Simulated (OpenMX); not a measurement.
**A series of single points on MoP**

System: MoP (2 atoms in the cell).
Method: Kohn-Sham DFT of a periodic cell, PBE, OpenMX 2013 PBE set, no spin polarisation (OpenMX 3.8.5).

The 7 runs differ only in the geometry, by an even scaling of the cell at fixed fractional positions. The structure derives from an entry of the Crystallography Open Database.

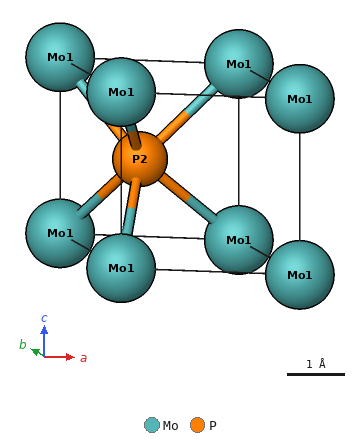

Figure 1. The structure of run 4 (ball-and-stick view of the cell of the calculation, seen slightly off an axis; atoms are numbered from 1 in the order of the input). An atom can appear more than once, as a periodic image.

**Input of run 4**
```
System.CurrrentDirectory             ./
System.Name                          MoP
DATA.PATH                            ./DFT_DATA13
level.of.stdout                      1
level.of.fileout                     0
Species.Number                       2
<Definition.of.Atomic.Species
  Mo  Mo7.0-s3p2d2           Mo_PBE13
  P   P7.0-s2p2d1f1          P_PBE13
Definition.of.Atomic.Species>

Atoms.Number                         2
Atoms.SpeciesAndCoordinates.Unit     FRAC
<Atoms.SpeciesAndCoordinates
    1  Mo    0.0000000000    0.0000000000    0.0000000000   7.000  7.000
    2  P     0.3333333333    0.6666666667    0.5000000000   2.500  2.500
Atoms.SpeciesAndCoordinates>

Atoms.UnitVectors.Unit               Ang
<Atoms.UnitVectors
     3.2230000000    0.0000000000    0.0000000000
    -1.6115000000    2.7911998764    0.0000000000
     0.0000000000    0.0000000000    3.1910000000
Atoms.UnitVectors>

scf.XcType                           GGA-PBE
scf.SpinPolarization                 off
scf.ElectronicTemperature            580.226
scf.energycutoff                     400.0
scf.maxIter                          100
scf.EigenvalueSolver                 band
scf.Kgrid                            11 11 9
scf.Mixing.Type                      rmm-diisk
scf.Init.Mixing.Weight               0.05
scf.Min.Mixing.Weight                0.001
scf.Max.Mixing.Weight                0.3
scf.Mixing.History                   25
scf.Mixing.StartPulay                8
scf.criterion                        1.0e-8
MD.Type                              nomd
```

Command:
```bash
openmx MoP.dat -nt 1 > MoP.std
```

Run 3 has the same physical settings and fractional positions; its lattice vectors (Å) are:
```
   3.201368    0.000000    0.000000
  -1.600684    2.772466    0.000000
   0.000000    0.000000    3.169583
```

**Results, with one run withheld**

| run | volume per atom (Å³) | free energy per atom, from the lowest run given (meV) |
| --- | --- | --- |
| 1 | 13.492 | 80.94 |
| 2 | 13.779 | 45.43 |
| 3 | 14.066 | ? |
| 4 | 14.353 | 6.14 |
| 5 | 14.640 | 0.00 |
| 6 | 14.927 | 1.76 |
| 7 | 15.214 | 10.80 |

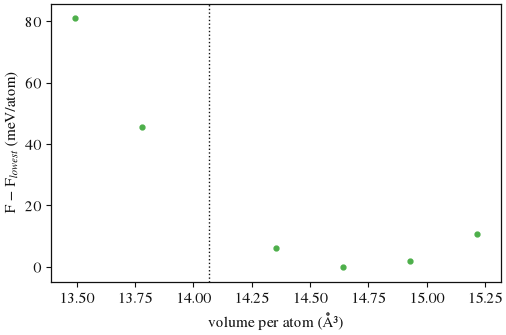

Figure 2. Free energy per atom of the runs given; the dotted line marks run 3.

Fit the runs given and predict run 3.

A cubic polynomial in V^(−2/3) (the Birch–Murnaghan form), fitted to the 6 runs given, misses them by at most 0.07 meV per atom. With x = V^(−2/3) − 0.16911 Å⁻², it reads F = 5.1515 + 4217.3 x + 8.2565e+05 x² + 9.2466e+05 x³ (meV per atom). At run 3 it gives 20.90 meV per atom, and the run itself gives 20.86. The fit has its minimum at 14.713 Å³ per atom, where V d²F/dV² gives 220 GPa. Cell shape and fractional positions are held, so this is the stiffness under even scaling; the relaxed bulk modulus wasn't computed.

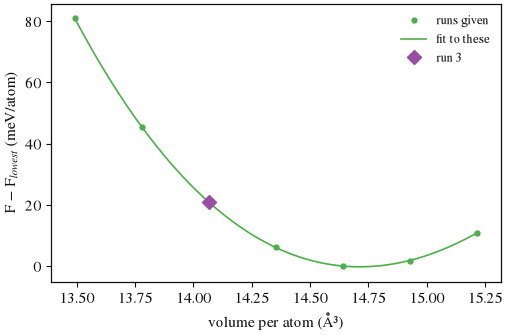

Figure 3. The fit and the withheld run.

**Some lines of the output (run 3)**
```
[...]
  Cell_Volume =    189.845641027796 (Bohr^3)
        Total energy (Hartree) at MD = 1
   kloop=0
   kloop=1
   kloop=544
```

Notes: With a small basis of atomic orbitals these values can differ much from converged plane-wave results.

Cost: 7 timed runs behind this (PBE single point; inputs of 2 atoms) needed 2.2 to 2.4 min of wall time each (median 2.3 min), on one thread of Arm Neoverse V1. The hosts were shared with other jobs.
